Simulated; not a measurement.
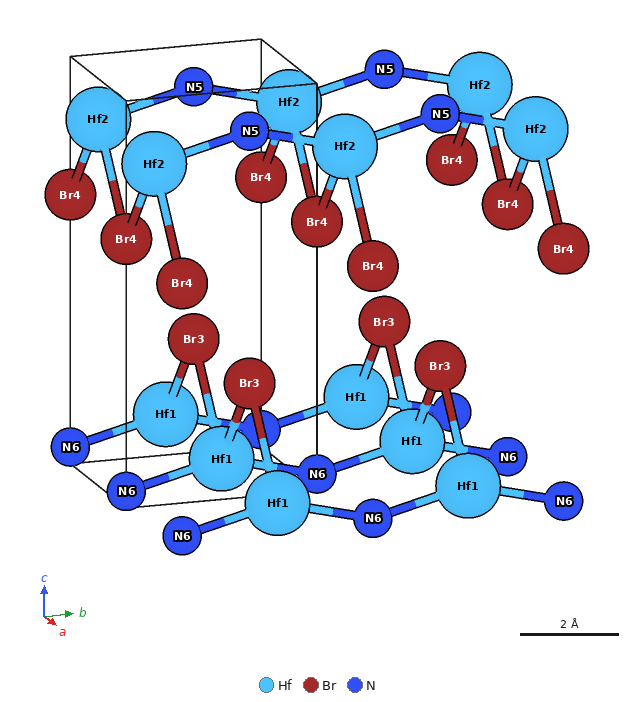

Fig. 1: The structure as given in the input (ball-and-stick view of the cell of the calculation, repeated 2 × 2 × 1, seen slightly off an axis; atoms are numbered from 1 in the order of the input). Near neighbours in the crystal (not all of them lie inside the picture): Hf has 2 Br at 2.73 Å and 4 N at 2.12 to 2.16 Å; Br has 2 Hf at 2.73 Å; N has 4 Hf at 2.12 to 2.16 Å.

## HfBrN: geometry relaxation (part 1 of 2)

The run: geometry relaxation of HfBrN (Pmmn, 6 atoms in the cell). Method and program: DFT r2SCAN, scalar-relativistic, plane waves, PAW, no spin polarisation.

The structure derives from an entry of the Crystallography Open Database. Figures and captions count atoms from 1; the log counts them from 0 in places.

## Log
```
Engine: dft, aarch64-unknown-linux-gnu
Pseudopotentials: kind: paw
Pseudopotential: Hf, paw, valence charge 26, recommended cutoff 500 eV (meta_gga), Hf.paw
Pseudopotential: Br, paw, valence charge 7, recommended cutoff 500 eV (meta_gga), Br.paw
Pseudopotential: N, paw, valence charge 5, recommended cutoff 500 eV (meta_gga), N.paw
Functional definition: r2SCAN
  parameter k0 = 0.174
  parameter k1 = 0.065
  parameter a1 = 4.9479
  exchange = r2scan_x(k0 = k0, k1 = k1, a1 = a1)
  correlation = r2scan_c
Crystal: 6 atoms, lattice volume = 126.708 Å³
Basis set: ecut = 500 eV, 3229 PW (Γ), exchange–correlation on 108×128×256 points (64 copies of the dense FFT grid, shifted against one another)
Bands: 46, of which v1, the nominal top of the filled ones, is band 38 counted from 1 (37 counted from 0)
Symmetry: 8 space group operations
Space group: Pmmn (ITA 59), of the structure as read, at distance tolerance 5.0e-5 Å
k-points: 75 of 256
Non-local potential: Hf, projectors of the file, l = 0: 3, l = 1: 2, l = 2: 2, l = 3: 3
Non-local potential: Br, projectors of the file, l = 0: 2, l = 1: 2, l = 2: 2
Non-local potential: N, projectors of the file, l = 0: 2, l = 1: 2, l = 2: 1
PAW form: soft (Blöchl's): semilocal exchange-correlation on the pseudo side does not see the compensation charge
PAW frozen core: Hf, regenerated for the run's functional (the file was generated under x = pbe(κ = 0.804, μ = 0.2195149727645171), c = pbe(β = 0.06672455060314922))
PAW frozen core: Br, regenerated for the run's functional (the file was generated under x = pbe(κ = 0.804, μ = 0.2195149727645171), c = pbe(β = 0.06672455060314922))
PAW frozen core: N, regenerated for the run's functional (the file was generated under x = pbe(κ = 0.804, μ = 0.2195149727645171), c = pbe(β = 0.06672455060314922))
PAW one-centre angular grid: Hf, 974 points (default); XC on 160 Gauss nodes
PAW one-centre angular grid: Br, 302 points (default); XC on 160 Gauss nodes
PAW one-centre angular grid: N, 302 points (default); XC on 160 Gauss nodes
Initial density: superposition of atomic densities (neutral atoms: chi_scale 0, normalization atom), corrected by the library's trained network
Initial wavefunctions: pseudopotential atomic-orbital guess
Functional: x = r2scan, c = r2scan; τ floored in thin density (d = 2e-4 eV/Å³)
SCF iter   1: F=—  HF=-37832.828297 eV  |F-HF|=—  |Δ(HF+E_count)|=         —  Δρ=6.32e-3  dr2=4.69e-2  dr2_τ=3.14e-1  ethr=1.77e-3  ⟨swp⟩=6.6  Hψ=13584  notcnv=0
preconditioner: auto → Resta (q_TF=auto, 2.505 Å⁻¹)  ε∞=4.5  [insulator: Δε(μ)=2.483 eV  Ē_g=13.593 eV  σ=0.020 eV  W_gap=1.00  n_scr=38 (ndim 8)  ℏωp=25.6 eV  f_vac=0.162  D(μ)=0.00/eV (n_scr^D=0)  ε∞_Penn≈4.5]
SCF iter   2: F=—  HF=-37832.886784 eV  |F-HF|=—  |Δ(HF+E_count)|=   5.85e-2  Δρ=3.60e-3  dr2=1.75e-2  dr2_τ=1.79e-3  ethr=6.18e-5  ⟨swp⟩=2.3  Hψ=7396  notcnv=0  defer=166
SCF iter   3: F=—  HF=-37832.885215 eV  |F-HF|=—  |Δ(HF+E_count)|=   1.57e-3  Δρ=2.24e-3  dr2=3.99e-3  dr2_τ=5.84e-4  ethr=2.30e-5  ⟨swp⟩=2.0  Hψ=5770  notcnv=0  defer=166
SCF iter   4: F=—  HF=-37832.885793 eV  |F-HF|=—  |Δ(HF+E_count)|=   5.78e-4  Δρ=1.06e-3  dr2=1.55e-3  dr2_τ=1.15e-4  ethr=5.25e-6  ⟨swp⟩=2.6  Hψ=5459  notcnv=0  defer=166
SCF iter   5: F=—  HF=-37832.885733 eV  |F-HF|=—  |Δ(HF+E_count)|=   6.01e-5  Δρ=2.17e-4  dr2=5.80e-5  dr2_τ=7.76e-6  ethr=2.03e-6  ⟨swp⟩=2.0  Hψ=5378  notcnv=0  defer=166
SCF iter   6: F=—  HF=-37832.885752 eV  |F-HF|=—  |Δ(HF+E_count)|=   1.86e-5  Δρ=5.29e-5  dr2=4.40e-6  dr2_τ=2.08e-7  ethr=7.64e-8  ⟨swp⟩=2.3  Hψ=5608  notcnv=0  defer=166
SCF iter   7: F=—  HF=-37832.885754 eV  |F-HF|=—  |Δ(HF+E_count)|=   1.85e-6  Δρ=1.05e-5  dr2=2.46e-7  dr2_τ=7.20e-9  ethr=5.79e-9  ⟨swp⟩=2.0  Hψ=5813  notcnv=0  defer=166
SCF iter   8: F=-37832.885754 eV  HF=-37832.885754 eV  |F-HF|=1.31e-10  |Δ(HF+E_count)|=   7.93e-8  Δρ=3.20e-6  dr2=1.83e-8  dr2_τ=1.56e-9  ethr=1.32e-10  ⟨swp⟩=15.8  Hψ=28466  notcnv=0
SCF 1 converged in 8 iterations: F = -37832.885754 eV  dr2 = 1.83e-8
  greatest PAW one-centre occupation: 0.998 electrons in one spin orbital (limit 2), on the Hf atom at site 1 (counted from 0), in its partial waves of l = 3
relax step   1: F+E_penalty+E_count = -37832.88575377 eV  Δ(F+E_penalty+E_count) = +0.000e0 eV  max|allowed force component| = 4.939e-1 eV/Å  Δτ_max = 0.0000 Å  P = -0.258 GPa  Ω = 126.708 Å³  (8 SCF iters, dr2 threshold 1.00e-7 eV, accepted)
Crystal: 6 atoms, lattice volume = 131.430 Å³
Basis set: ecut = 500 eV, 3339 PW (Γ), exchange–correlation on 108×128×256 points (64 copies of the dense FFT grid, shifted against one another)
Initial density: handed on by an earlier stage of this run
Initial wavefunctions: those handed on with the density
iter 1 solved again at ethr=2.24e-4 eV; its pass at ethr=3.10e-3 eV (dr2=1.70e-1 eV) is discarded
SCF iter   1: F=—  HF=-37832.559384 eV  |F-HF|=—  |Δ(HF+E_count)|=         —  Δρ=8.03e-3  dr2=1.71e-1  dr2_τ=6.92e-1  ethr=2.24e-4  ⟨swp⟩=1.9  Hψ=16580  notcnv=0
preconditioner: auto → Resta (q_TF=auto, 2.490 Å⁻¹)  ε∞=4.5  [insulator: Δε(μ)=2.412 eV  Ē_g=13.391 eV  σ=0.020 eV  W_gap=1.00  n_scr=38 (ndim 8)  ℏωp=25.1 eV  f_vac=0.207  D(μ)=0.00/eV (n_scr^D=0)  ε∞_Penn≈4.5]
SCF iter   2: F=—  HF=-37832.914946 eV  |F-HF|=—  |Δ(HF+E_count)|=   3.56e-1  Δρ=4.28e-3  dr2=5.34e-2  dr2_τ=1.31e-3  ethr=2.24e-4  ⟨swp⟩=3.5  Hψ=6831  notcnv=0  defer=2
SCF iter   3: F=—  HF=-37832.904734 eV  |F-HF|=—  |Δ(HF+E_count)|=   1.02e-2  Δρ=1.39e-3  dr2=2.52e-3  dr2_τ=2.44e-4  ethr=7.03e-5  ⟨swp⟩=3.4  Hψ=5335  notcnv=0  defer=2
SCF iter   4: F=—  HF=-37832.905560 eV  |F-HF|=—  |Δ(HF+E_count)|=   8.26e-4  Δρ=7.04e-4  dr2=9.12e-4  dr2_τ=1.23e-4  ethr=3.32e-6  ⟨swp⟩=2.0  Hψ=6676  notcnv=0  defer=158
SCF iter   5: F=—  HF=-37832.905614 eV  |F-HF|=—  |Δ(HF+E_count)|=   5.39e-5  Δρ=2.87e-4  dr2=1.37e-4  dr2_τ=2.20e-5  ethr=1.20e-6  ⟨swp⟩=2.0  Hψ=5448  notcnv=0  defer=158
SCF iter   6: F=—  HF=-37832.905631 eV  |F-HF|=—  |Δ(HF+E_count)|=   1.69e-5  Δρ=7.99e-5  dr2=1.06e-5  dr2_τ=7.04e-7  ethr=1.81e-7  ⟨swp⟩=2.0  Hψ=5534  notcnv=0  defer=158
SCF iter   7: F=—  HF=-37832.905634 eV  |F-HF|=—  |Δ(HF+E_count)|=   3.25e-6  Δρ=4.92e-5  dr2=3.17e-6  dr2_τ=2.67e-7  ethr=1.39e-8  ⟨swp⟩=2.0  Hψ=6137  notcnv=0  defer=158
SCF iter   8: F=-37832.905637 eV  HF=-37832.905637 eV  |F-HF|=2.71e-7  |Δ(HF+E_count)|=   3.18e-6  Δρ=1.31e-5  dr2=3.12e-7  dr2_τ=2.04e-8  ethr=7.89e-10  ⟨swp⟩=12.8  Hψ=31469  notcnv=0
SCF 2 converged in 8 iterations: F = -37832.905637 eV  dr2 = 3.12e-7
relax step   2: F+E_penalty+E_count = -37832.90563745 eV  Δ(F+E_penalty+E_count) = -1.988e-2 eV  max|allowed force component| = 2.575e-1 eV/Å  Δτ_max = 0.1178 Å  P = +0.285 GPa  Ω = 131.430 Å³  energy of the carried Pulay correction = -7.994e-4 eV  (8 SCF iters, dr2 threshold 6.00e-7 eV, accepted)
Crystal: 6 atoms, lattice volume = 130.476 Å³
Basis set: ecut = 500 eV, 3323 PW (Γ), exchange–correlation on 108×128×256 points (64 copies of the dense FFT grid, shifted against one another)
iter 1 solved again at ethr=1.43e-5 eV; its pass at ethr=3.10e-3 eV (dr2=1.09e-2 eV) is discarded
SCF iter   1: F=—  HF=-37832.913883 eV  |F-HF|=—  |Δ(HF+E_count)|=         —  Δρ=2.40e-3  dr2=1.12e-2  dr2_τ=4.38e-2  ethr=1.43e-5  ⟨swp⟩=2.6  Hψ=17600  notcnv=0
preconditioner: auto → Resta (q_TF=auto, 2.493 Å⁻¹)  ε∞=4.5  [insulator: Δε(μ)=2.495 eV  Ē_g=13.400 eV  σ=0.020 eV  W_gap=1.00  n_scr=38 (ndim 8)  ℏωp=25.2 eV  f_vac=0.193  D(μ)=0.00/eV (n_scr^D=0)  ε∞_Penn≈4.5]
SCF iter   2: F=—  HF=-37832.921612 eV  |F-HF|=—  |Δ(HF+E_count)|=   7.73e-3  Δρ=1.19e-3  dr2=1.91e-3  dr2_τ=9.53e-5  ethr=1.43e-5  ⟨swp⟩=3.0  Hψ=6769  notcnv=0
SCF iter   3: F=—  HF=-37832.921479 eV  |F-HF|=—  |Δ(HF+E_count)|=   1.34e-4  Δρ=3.04e-4  dr2=1.24e-4  dr2_τ=4.06e-6  ethr=2.52e-6  ⟨swp⟩=2.0  Hψ=4900  notcnv=0
SCF iter   4: F=—  HF=-37832.921512 eV  |F-HF|=—  |Δ(HF+E_count)|=   3.35e-5  Δρ=6.31e-5  dr2=5.68e-6  dr2_τ=4.58e-7  ethr=1.64e-7  ⟨swp⟩=2.0  Hψ=5696  notcnv=0
SCF iter   5: F=—  HF=-37832.921518 eV  |F-HF|=—  |Δ(HF+E_count)|=   6.03e-6  Δρ=3.49e-5  dr2=1.50e-6  dr2_τ=2.29e-7  ethr=7.89e-10  ⟨swp⟩=14.1  Hψ=37749  notcnv=0
SCF iter   6: F=-37832.921517 eV  HF=-37832.921517 eV  |F-HF|=5.76e-8  |Δ(HF+E_count)|=   7.58e-7  Δρ=1.69e-5  dr2=3.34e-7  dr2_τ=3.26e-8  ethr=7.89e-10  ⟨swp⟩=11.7  Hψ=34367  notcnv=0
SCF 3 converged in 6 iterations: F = -37832.921517 eV  dr2 = 3.34e-7
relax step   3: F+E_penalty+E_count = -37832.92151741 eV  Δ(F+E_penalty+E_count) = -1.588e-2 eV  max|allowed force component| = 2.989e-2 eV/Å  Δτ_max = 0.0350 Å  P = +0.245 GPa  Ω = 130.476 Å³  energy of the carried Pulay correction = -6.403e-4 eV  (6 SCF iters, dr2 threshold 6.00e-7 eV, accepted)
Crystal: 6 atoms, lattice volume = 131.028 Å³
Basis set: ecut = 500 eV, 3331 PW (Γ), exchange–correlation on 108×128×256 points (64 copies of the dense FFT grid, shifted against one another)
iter 1 solved again at ethr=2.86e-6 eV; its pass at ethr=3.10e-3 eV (dr2=2.17e-3 eV) is discarded
SCF iter   1: F=—  HF=-37832.920979 eV  |F-HF|=—  |Δ(HF+E_count)|=         —  Δρ=5.54e-4  dr2=2.18e-3  dr2_τ=1.58e-3  ethr=2.86e-6  ⟨swp⟩=2.1  Hψ=15814  notcnv=0
preconditioner: auto → Resta (q_TF=auto, 2.492 Å⁻¹)  ε∞=4.5  [insulator: Δε(μ)=2.511 eV  Ē_g=13.394 eV  σ=0.020 eV  W_gap=1.00  n_scr=38 (ndim 8)  ℏωp=25.1 eV  f_vac=0.197  D(μ)=0.00/eV (n_scr^D=0)  ε∞_Penn≈4.5]
SCF iter   2: F=—  HF=-37832.922112 eV  |F-HF|=—  |Δ(HF+E_count)|=   1.13e-3  Δρ=2.24e-4  dr2=3.37e-4  dr2_τ=9.75e-6  ethr=2.86e-6  ⟨swp⟩=2.1  Hψ=5624  notcnv=0
SCF iter   3: F=—  HF=-37832.922054 eV  |F-HF|=—  |Δ(HF+E_count)|=   5.81e-5  Δρ=1.19e-4  dr2=3.57e-5  dr2_τ=6.49e-7  ethr=4.43e-7  ⟨swp⟩=2.4  Hψ=4849  notcnv=0
SCF iter   4: F=—  HF=-37832.922051 eV  |F-HF|=—  |Δ(HF+E_count)|=   2.60e-6  Δρ=6.94e-5  dr2=8.93e-6  dr2_τ=1.27e-6  ethr=4.70e-8  ⟨swp⟩=2.0  Hψ=6300  notcnv=0
SCF iter   5: F=—  HF=-37832.922048 eV  |F-HF|=—  |Δ(HF+E_count)|=   3.37e-6  Δρ=2.28e-5  dr2=7.82e-7  dr2_τ=7.73e-8  ethr=1.17e-8  ⟨swp⟩=2.0  Hψ=5553  notcnv=0
SCF iter   6: F=-37832.922049 eV  HF=-37832.922049 eV  |F-HF|=4.21e-8  |Δ(HF+E_count)|=   4.75e-7  Δρ=6.18e-6  dr2=4.85e-8  dr2_τ=8.50e-9  ethr=5.95e-10  ⟨swp⟩=12.2  Hψ=29888  notcnv=0
SCF 4 converged in 6 iterations: F = -37832.922049 eV  dr2 = 4.85e-8
relax step   4: F+E_penalty+E_count = -37832.92204862 eV  Δ(F+E_penalty+E_count) = -5.312e-4 eV  max|allowed force component| = 1.748e-2 eV/Å  Δτ_max = 0.0057 Å  P = -0.019 GPa  Ω = 131.028 Å³  energy of the carried Pulay correction = -7.324e-4 eV  (6 SCF iters, dr2 threshold 4.52e-7 eV, accepted)
Crystal: 6 atoms, lattice volume = 131.527 Å³
iter 1 solved again at ethr=3.11e-6 eV; its pass at ethr=3.10e-3 eV (dr2=2.37e-3 eV) is discarded
SCF iter   1: F=—  HF=-37832.918891 eV  |F-HF|=—  |Δ(HF+E_count)|=         —  Δρ=7.72e-4  dr2=2.49e-3  dr2_τ=5.45e-3  ethr=3.11e-6  ⟨swp⟩=2.4  Hψ=16038  notcnv=0
preconditioner: auto → Resta (q_TF=auto, 2.490 Å⁻¹)  ε∞=4.5  [insulator: Δε(μ)=2.517 eV  Ē_g=13.396 eV  σ=0.020 eV  W_gap=1.00  n_scr=38 (ndim 8)  ℏωp=25.1 eV  f_vac=0.199  D(μ)=0.00/eV (n_scr^D=0)  ε∞_Penn≈4.5]
SCF iter   2: F=—  HF=-37832.922250 eV  |F-HF|=—  |Δ(HF+E_count)|=   3.36e-3  Δρ=3.99e-4  dr2=4.17e-4  dr2_τ=1.42e-5  ethr=3.11e-6  ⟨swp⟩=2.3  Hψ=6384  notcnv=0
SCF iter   3: F=—  HF=-37832.922221 eV  |F-HF|=—  |Δ(HF+E_count)|=   2.91e-5  Δρ=1.44e-4  dr2=4.21e-5  dr2_τ=1.02e-6  ethr=5.48e-7  ⟨swp⟩=2.0  Hψ=4263  notcnv=0
SCF iter   4: F=—  HF=-37832.922221 eV  |F-HF|=—  |Δ(HF+E_count)|=   6.47e-7  Δρ=7.52e-5  dr2=8.39e-6  dr2_τ=1.31e-6  ethr=5.54e-8  ⟨swp⟩=2.0  Hψ=6300  notcnv=0
SCF iter   5: F=—  HF=-37832.922214 eV  |F-HF|=—  |Δ(HF+E_count)|=   7.11e-6  Δρ=2.68e-5  dr2=8.57e-7  dr2_τ=8.45e-8  ethr=1.10e-8  ⟨swp⟩=2.0  Hψ=6294  notcnv=0
SCF iter   6: F=—  HF=-37832.922215 eV  |F-HF|=—  |Δ(HF+E_count)|=   7.07e-7  Δρ=7.56e-6  dr2=7.26e-8  dr2_τ=8.75e-9  ethr=1.13e-9  ⟨swp⟩=2.0  Hψ=5698  notcnv=0
SCF iter   7: F=-37832.922215 eV  HF=-37832.922215 eV  |F-HF|=3.51e-9  |Δ(HF+E_count)|=   8.18e-8  Δρ=2.53e-6  dr2=1.34e-8  dr2_τ=1.24e-9  ethr=8.06e-11  ⟨swp⟩=10.4  Hψ=26430  notcnv=0
SCF 5 converged in 7 iterations: F = -37832.922215 eV  dr2 = 1.34e-8
relax step   5: F+E_penalty+E_count = -37832.92221505 eV  Δ(F+E_penalty+E_count) = -1.664e-4 eV  max|allowed force component| = 1.167e-2 eV/Å  Δτ_max = 0.0113 Å  P = +0.014 GPa  Ω = 131.527 Å³  energy of the carried Pulay correction = -8.155e-4 eV  (7 SCF iters, dr2 threshold 6.13e-8 eV, accepted)
Crystal: 6 atoms, lattice volume = 131.671 Å³
Basis set: ecut = 500 eV, 3335 PW (Γ), exchange–correlation on 108×128×256 points (64 copies of the dense FFT grid, shifted against one another)
iter 1 solved again at ethr=2.04e-7 eV; its pass at ethr=3.10e-3 eV (dr2=1.55e-4 eV) is discarded
SCF iter   1: F=—  HF=-37832.922051 eV  |F-HF|=—  |Δ(HF+E_count)|=         —  Δρ=1.77e-4  dr2=1.55e-4  dr2_τ=2.87e-4  ethr=2.04e-7  ⟨swp⟩=2.6  Hψ=15493  notcnv=0
preconditioner: auto → Resta (q_TF=auto, 2.489 Å⁻¹)  ε∞=4.5  [insulator: Δε(μ)=2.519 eV  Ē_g=13.395 eV  σ=0.020 eV  W_gap=1.00  n_scr=38 (ndim 8)  ℏωp=25.1 eV  f_vac=0.200  D(μ)=0.00/eV (n_scr^D=0)  ε∞_Penn≈4.5]
SCF iter   2: F=—  HF=-37832.922213 eV  |F-HF|=—  |Δ(HF+E_count)|=   1.62e-4  Δρ=8.62e-5  dr2=2.45e-5  dr2_τ=7.49e-7  ethr=2.04e-7  ⟨swp⟩=2.0  Hψ=6165  notcnv=0
SCF iter   3: F=—  HF=-37832.922203 eV  |F-HF|=—  |Δ(HF+E_count)|=   1.02e-5  Δρ=3.44e-5  dr2=2.52e-6  dr2_τ=5.56e-8  ethr=3.22e-8  ⟨swp⟩=2.0  Hψ=4168  notcnv=0
SCF iter   4: F=—  HF=-37832.922209 eV  |F-HF|=—  |Δ(HF+E_count)|=   6.19e-6  Δρ=1.73e-5  dr2=4.27e-7  dr2_τ=6.70e-8  ethr=3.32e-9  ⟨swp⟩=2.0  Hψ=6300  notcnv=0
SCF iter   5: F=—  HF=-37832.922208 eV  |F-HF|=—  |Δ(HF+E_count)|=   3.89e-7  Δρ=6.04e-6  dr2=4.67e-8  dr2_τ=7.65e-9  ethr=5.62e-10  ⟨swp⟩=2.0  Hψ=6294  notcnv=0
SCF iter   6: F=-37832.922208 eV  HF=-37832.922208 eV  |F-HF|=6.05e-9  |Δ(HF+E_count)|=   3.98e-8  Δρ=1.92e-6  dr2=4.98e-9  dr2_τ=3.95e-10  ethr=1.12e-11  ⟨swp⟩=9.7  Hψ=25686  notcnv=0
SCF 6 converged in 6 iterations: F = -37832.922208 eV  dr2 = 4.98e-9
relax step   6: F+E_penalty+E_count = -37832.92220843 eV  Δ(F+E_penalty+E_count) = +6.621e-6 eV  max|allowed force component| = 2.767e-3 eV/Å  Δτ_max = 0.0033 Å  P = +0.006 GPa  Ω = 131.671 Å³  energy of the carried Pulay correction = -8.393e-4 eV  (6 SCF iters, dr2 threshold 8.51e-9 eV, accepted)
Basis set: ecut = 500 eV, 3335 PW (Γ), exchange–correlation on 108×120×288 points (64 copies of the dense FFT grid, shifted against one another)
Initial wavefunctions: pseudopotential atomic-orbital guess (no wavefunctions were taken with the density)
iter 1 solved again at ethr=1.03e-7 eV; its pass at ethr=3.10e-3 eV (dr2=7.84e-5 eV) is discarded
SCF iter   1: F=—  HF=-37832.923134 eV  |F-HF|=—  |Δ(HF+E_count)|=         —  Δρ=5.84e-5  dr2=3.16e-7  dr2_τ=1.20e-6  ethr=1.03e-7  ⟨swp⟩=4.7  Hψ=25434  notcnv=0
preconditioner: auto → Resta (q_TF=auto, 2.489 Å⁻¹)  ε∞=4.5  [insulator: Δε(μ)=2.520 eV  Ē_g=13.396 eV  σ=0.020 eV  W_gap=1.00  n_scr=38 (ndim 8)  ℏωp=25.1 eV  f_vac=0.200  D(μ)=0.00/eV (n_scr^D=0)  ε∞_Penn≈4.5]
SCF iter   2: F=—  HF=-37832.923147 eV  |F-HF|=—  |Δ(HF+E_count)|=   1.36e-5  Δρ=3.03e-5  dr2=9.83e-8  dr2_τ=2.64e-7  ethr=4.16e-10  ⟨swp⟩=2.9  Hψ=6966  notcnv=0
SCF iter   3: F=—  HF=-37832.923148 eV  |F-HF|=—  |Δ(HF+E_count)|=   7.23e-7  Δρ=1.22e-5  dr2=1.68e-8  dr2_τ=4.40e-8  ethr=1.29e-10  ⟨swp⟩=2.0  Hψ=5700  notcnv=0
SCF iter   4: F=—  HF=-37832.923148 eV  |F-HF|=—  |Δ(HF+E_count)|=   1.44e-7  Δρ=8.52e-7  dr2=9.42e-10  dr2_τ=2.87e-10  ethr=2.21e-11  ⟨swp⟩=2.0  Hψ=6115  notcnv=0
SCF iter   5: F=—  HF=-37832.923148 eV  |F-HF|=—  |Δ(HF+E_count)|=  5.24e-10  Δρ=3.82e-7  dr2=1.98e-10  dr2_τ=2.28e-11  ethr=1.24e-12  ⟨swp⟩=2.0  Hψ=5574  notcnv=0
SCF iter   6: F=-37832.923148 eV  HF=-37832.923148 eV  |F-HF|=2.91e-11  |Δ(HF+E_count)|=  1.89e-10  Δρ=9.95e-8  dr2=2.05e-11  dr2_τ=1.68e-12  ethr=1.00e-12  ⟨swp⟩=7.2  Hψ=18872  notcnv=0
SCF 7 converged in 6 iterations: F = -37832.923148 eV  dr2 = 2.05e-11
relax step   7: F+E_penalty+E_count = -37832.92314820 eV  Δ(F+E_penalty+E_count) = -9.398e-4 eV  max|allowed force component| = 2.749e-3 eV/Å  Δτ_max = 0.0000 Å  P = +0.010 GPa  Ω = 131.671 Å³  stress off target by 1.77e-2 GPa  SCF on the basis re-selected at this cell (its energy is not comparable with the rows above)  (6 SCF iters)
```

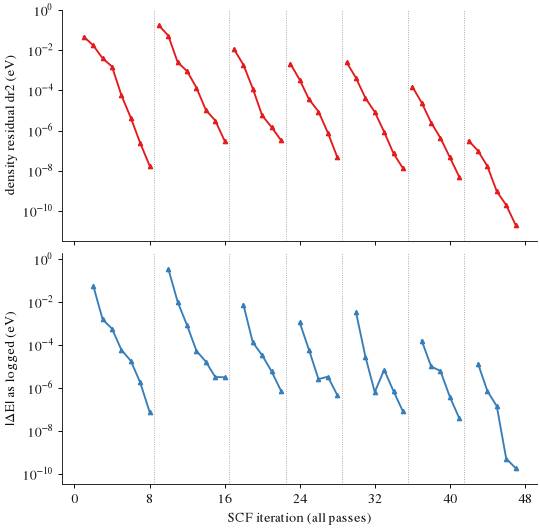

Fig. 2: Convergence of the self-consistent field: density residual dr2 and size of the energy change against the SCF iteration. The dotted lines part the SCF passes of the relaxation: geometry steps, rejected trials and re-solves on a re-selected basis. The 7 passes take 6 to 8 iterations each, 47 in all.

Time and hardware: a run of the r2SCAN cell relaxation behind this (6 atoms in its input) needed 17 min of wall time on one thread of Arm Neoverse N1, with a peak memory of 0.9 GiB. The command was `dft run input.yaml --threads 1 --pin off --max-ram 2560MiB --backend cpu --events-out ev --progress --plain --runs-dir out`. The host was shared with other jobs. The program was a development build.
